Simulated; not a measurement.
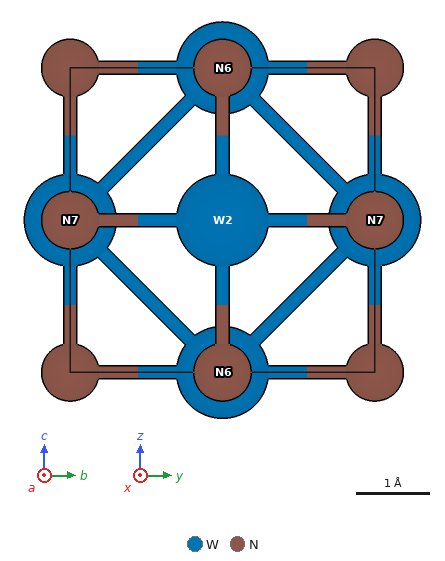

Energy scan for a crystal of W$_{3}$N$_{4}$ (Pm-3m), in which the cell is strained along z alone, with the atoms kept at their fractional coordinates. x, y and z are the Cartesian axes of the input. The picture shows the reference cell. Style: ball-and-stick. Shown: the cell of the calculation, along the a axis.

The calculation used DFT PBEsol, scalar-relativistic, plane waves, PAW. Set-up: plane-wave cutoff 420 eV; k-point mesh 10 × 10 × 10; occupations gaussian; smearing width 0.15 eV; no spin polarisation. Energies (free energies at the smearing named) are counted from the relaxed crystal.

```
CELL_PARAMETERS angstrom
4.17987 0.00000 0.00000
0.00000 4.17987 0.00000
0.00000 0.00000 4.17987
ATOMIC_POSITIONS crystal
W 0.50000 0.50000 0.00000
W 0.00000 0.50000 0.50000
W 0.50000 0.00000 0.50000
N 0.50000 0.50000 0.50000
N 0.50000 0.00000 0.00000
N 0.00000 0.50000 0.00000
N 0.00000 0.00000 0.50000
```

What energies does the calculation give (the strain: −0.0200, −0.0150, −0.0100, −0.0050, 0.0000, 0.0050, 0.0100, 0.0150, 0.0175, 0.0200)?

Answer.
```
 strain  energy change (meV/atom)
−0.0200                      11.0
−0.0150                       6.0
−0.0100                       2.6
−0.0050                       0.6
 0.0000                       0.0
 0.0050                       0.7
 0.0100                       2.5
 0.0150                       5.5
 0.0175                       7.4
 0.0200                       9.5
```

The lowest computed point lies at the strain 0.00 (0.0 meV/atom). The curvature at zero strain, (1/V) d²E/dε², is about 780 GPa; it is C₃₃ with clamped ions. The distortion takes the space group from Pm-3m to P4/mmm. At the strain −0.02 the cell of the drawing goes c 4.180 → 4.096 Å.

The computed profile:

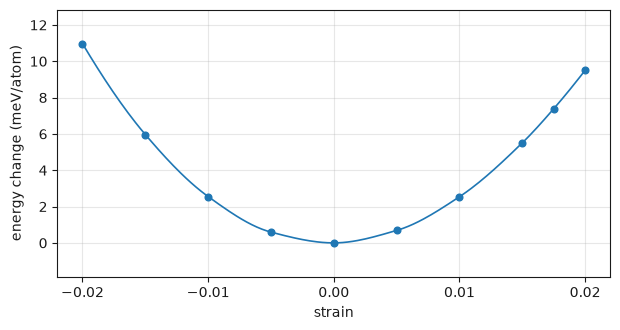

Run times: 10 of the runs behind this (PBEsol single point; inputs of 7 atoms) needed 3.6 to 13 s of wall time each (median 10 s), on 2 threads of Intel Xeon at 2.7 GHz. Launch command: `dft run input.yaml --threads 2 --pin off --max-ram 5120MiB --backend cpu --events-out ev --progress --plain --runs-dir out`. The hosts were shared, so the times are rough. The program was a development build.
